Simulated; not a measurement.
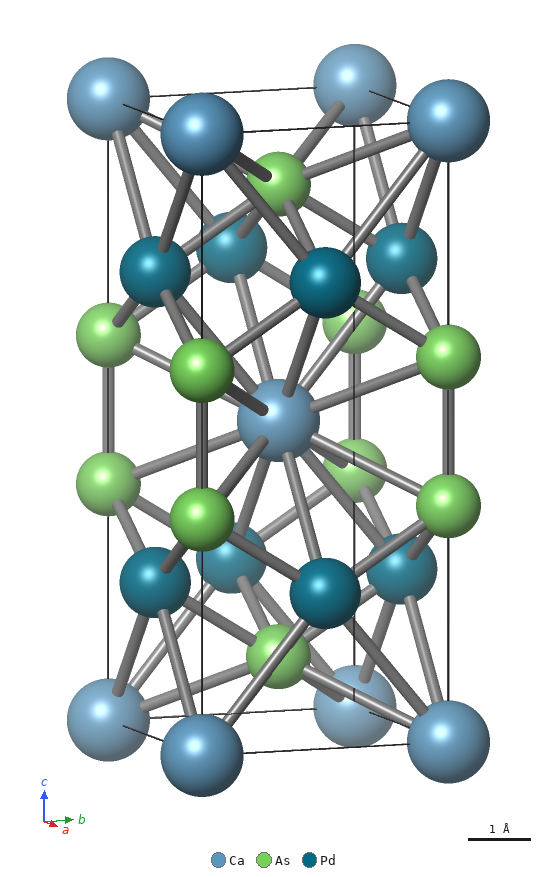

This ball-and-stick model is shown slightly off an axis. The edges of the conventional unit cell are marked. Cell: a = 4.30 Å, b = 4.30 Å, c = 10.24 Å, α = 90.00°, β = 90.00°, γ = 90.00°.

The initial geometry was a structure listed in the Materials Project. Earlier steps of the study may have refined or changed the cell and positions. It was the input of a calculation with the program.

Question: Give a description of the structure.

Answer: The material is CaAs2Pd2. The structure has I4/mmm (No. 139) symmetry and a body-centred tetragonal lattice. Prototype: ThCr₂Si₂ type. It has 10 atoms to the cell (2 Ca, 4 As, 4 Pd).

Computational set-up: unnamed code, DFT r2SCAN, scalar-relativistic, plane waves, PAW, a basis cut at 500 eV, k-points about 0.17 Å⁻¹ apart, Gaussian smearing of 0.1 eV, no spin polarisation.

Question: Classify it as metallic or gapped, with the value.

Answer: No gap: in this calculation bands cross the Fermi level.

Question: How are the electrons shared out in a Bader analysis?

Answer: Ca +1.45 e; As -0.39 e; Pd -0.33 e.

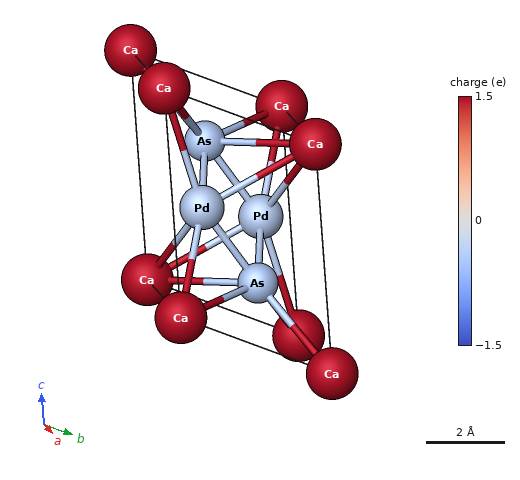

The atoms coloured by those charges. The run's cell of 5 atoms is drawn in a reduced setting, so axes and origin can differ from the first picture.

Question: Has the structure come to rest?

Answer: Yes. All forces vanish to within 0.01 eV/Å. The pressure is 0.0 GPa, close to zero.

The r2SCAN single point behind this (5 atoms in its input) took 1.9 min (wall time) on 2 threads of virtual AMD Turin (Zen 5), with a peak memory of 2 GiB. The command was `dft run input.yaml --threads 2 --pin off --max-ram 5120MiB --backend cpu --events-out ev --progress --plain --runs-dir out`. The host was shared, and the program was a development build.
